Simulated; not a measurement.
Input file:

```
crystal:
  lattice:
    - [-2.8187689779, 0.0, 0.0]
    - [-1.409384489, -2.4411255423, 0.0]
    - [0.0, 0.0, 10.9125498868]
  atoms:
    - { symbol: Ti, position: [0.3333333333, 0.3333333333, 0.125] }
    - { symbol: Ti, position: [0.3333333333, 0.3333333333, 0.625] }
    - { symbol: Ti, position: [0.6666666667, 0.6666666667, 0.375] }
    - { symbol: Ti, position: [0.6666666667, 0.6666666667, 0.875] }
    - { symbol: O, position: [0.0, 0.0, 0.0] }
    - { symbol: O, position: [0.0, 0.0, 0.5] }
    - { symbol: O, position: [0.0, 0.0, 0.25] }
    - { symbol: O, position: [0.0, 0.0, 0.75] }
basis:
  ecutwfc: 420
kpoints:
  mp_grid: { grid: [19, 19, 5] }
hamiltonian:
  xc: pbesol
scf:
  occupations: { method: gaussian, width: 0.15 }
output:
  forces: true
  stress: true
  eigenvalues: true
  write_density: true
  write_potential: true
  elf: true
  volumetric_format: npy
```

Run with:

```sh
dft run input.yaml --threads 2 --pin off --max-ram 5120MiB --backend cpu --events-out ev --progress --plain --runs-dir out
```

Space group P6₃/mmc; a cell that goes back to a database of computed crystals (as listed there, or changed since), not necessarily the ambient phase; computed without spin polarisation.

These are results of an electronic-structure code, DFT PBEsol, scalar-relativistic, plane waves, PAW, not measurements.

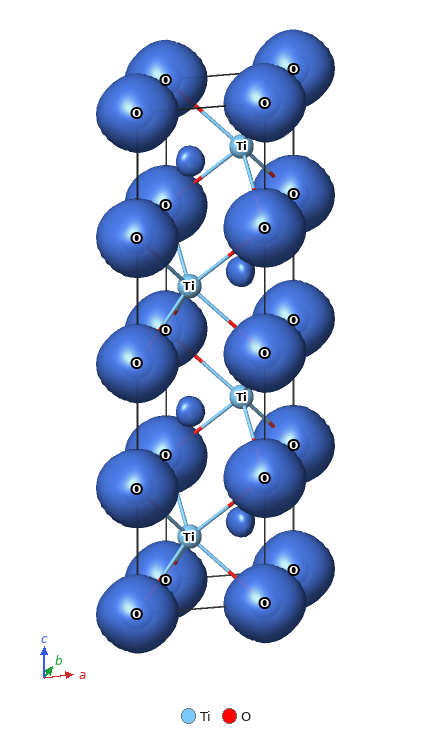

TiO. Isosurface of the ELF at 0.65 (blue), seen slightly off an axis. Only the valence region is drawn (cores and ρ < 0.01 e/Å³ removed). Sticks mark near contacts.

In a PAW calculation such maps are meaningful between the atoms, not at the nuclei.

> Where are the electrons localised?

The surface consists of four regions wrapped around O (the valence shell of each) and four pockets between the atoms, centred on no nucleus (multi-centre or interstitial), counted in one cell of 8 atoms. Any copies at cell faces, edges or corners count once. Along the contacts the grid gives the following. Ti–O (2.12 Å): the ELF peaks at about 0.80 in the valence shell of O, 0.6 Å from its nucleus, and is about 0.10 at the midpoint: no localised pair shows between them. Ti–Ti (2.82 Å): the ELF is about 0.25 at the midpoint: no localised pair shows between them.

> Does the calculation give a band gap?

It has no gap at the Fermi level in this calculation; for some compounds with open d or f shells that is a failure of the functional, or of the magnetic order tried, and not a property.

Cost: the PBEsol single point behind this (8 atoms in its input) took 7.8 s on 2 threads of Intel Xeon 6975P-C (Granite Rapids), with a peak memory of 0.62 GiB. The host was shared with other jobs. The program was a development build.
